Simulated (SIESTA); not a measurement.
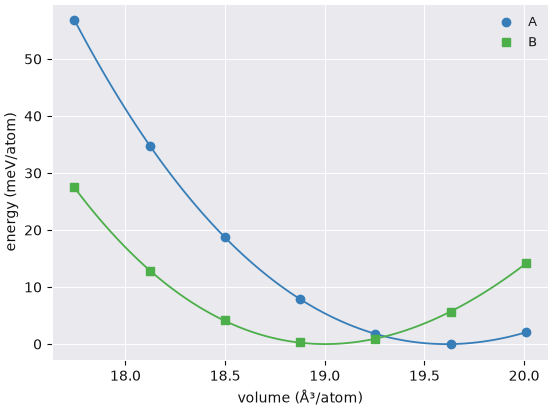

The figure compares two calculations of the energy against volume, each curve from its own zero. The first is for ZnSiP₂, space group I-42d (No. 122).

The cell holds 8 atoms.

Computed with SIESTA 5.4.2: DFT in numerical atomic orbitals with pseudopotentials, no spin polarisation; energies at scaled volumes of the given cell, shape and fractions fixed, counted from the fit's minimum, third-order Birch-Murnaghan fit. Level: PBE.

- k mesh: 7×7×7
- occupations: Fermi–Dirac
- smearing width: 0.05 eV
- potentials: PseudoDojo 0.4 standard, converted to PSML, two zetas on semicore shells
- program settings: basis DZP, mesh cutoff 800 Ry

In the second, the level changes from PBE to PBEsol. The second calculation uses k mesh 5×5×5.

**Which of A and B is the second calculation, and what did the change do?**

B. The equilibrium volume falls from 19.61 to 19.00 Å³/atom (−3.1 %) and the bulk modulus rises from 85.5 to 93.2 GPa (+9.0 %).

For both, limits of the calculation: mulliken charges of long orbitals; short basis over semicore shells; valence orbitals made in semicore potential; the atomic fractions, and in a volume scan the shape, are frozen while scaling, which makes layered, chain and framework solids too stiff.

V0 and the bulk modulus come from third-order Birch–Murnaghan fits.

Wall times with 8 atoms in the input: PBEsol single point (7 runs), 2.1 to 2.6 min each; PBE single point (7 runs), 2.3 to 2.5 min each; PBEsol equation of state, 16 min; PBE equation of state, 17 min. They ran on one thread of Arm Neoverse V1 or Arm Neoverse V2. This isn't a like-for-like benchmark. The hosts were shared, so the times are rough.
